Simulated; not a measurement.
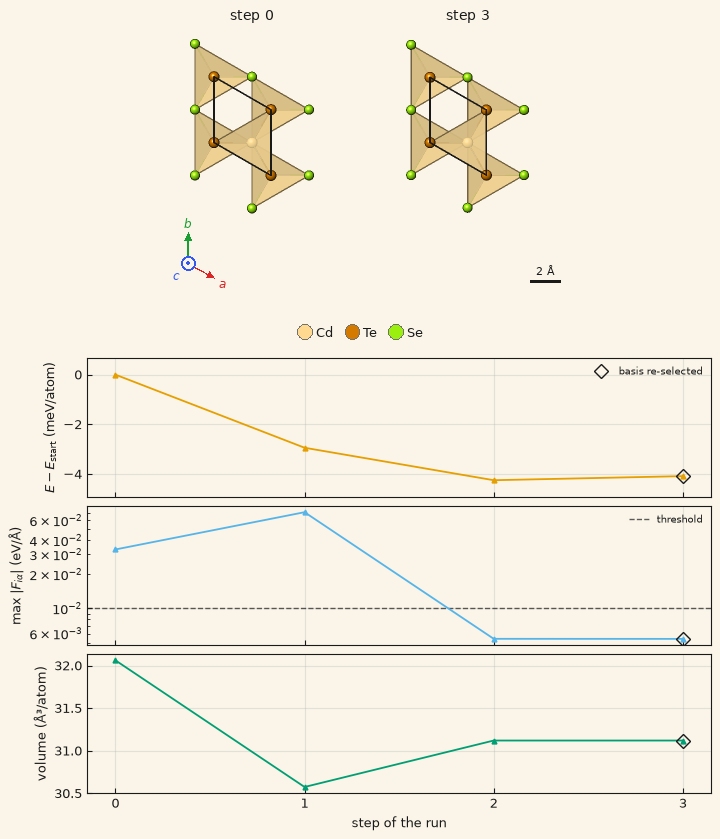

First and last geometry of a relaxation of solid Cd₂TeSe (built on the database structure type), with the history of the run. The picture is a polyhedral view of the cell of the calculation, seen along the c axis.

All numbers below come from DFT, PBEsol, plane waves, PAW. Set-up: plane-wave cutoff 420 eV; k-point mesh 6 × 6 × 4; occupations fermi dirac; smearing width 0.03 eV; no spin polarisation; cell and atoms relaxed; force threshold 0.01 eV/Å; at most 120 steps.

Q: What do the curves and the structures tell?

A: It converged. Over 2 accepted moves (3 points after the start) the energy falls by 4.1 meV per atom. The largest force component goes from 0.033 to 0.0054 eV/Å. The pressure goes from −1.31 to −0.04 GPa. At 1 point the geometry stayed and the basis and grid were re-selected for the new cell (energy shift of 0.2 meV per atom at most each time). The atoms keep their places relative to the cell (all moves are under 0.005 Å). The drawn cell changes as follows: a = b 4.491 → 4.446 Å (−1.0 %), c 7.341 → 7.272 Å (−0.9 %); the volume changes by −2.9 %. Near-neighbour distances that change, for instance: Cd–Te 2.843 → 2.815 Å, Cd–Se 2.708 → 2.680 Å, Cd–Te 2.801 → 2.774 Å, Cd–Se 2.660 → 2.634 Å. The space group stays P3m1 (No. 156).

Run time: the PBEsol relaxation behind this (4 atoms in its input) took 16 s of wall time on 2 threads of AMD EPYC 7R13 (Zen 3), with a peak memory of 0.68 GiB. Command: `dft run input.yaml --threads 2 --pin off --max-ram 20275MiB --backend cpu --events-out ev --progress --plain --runs-dir out`. The host was shared with other jobs. The program was a development build.
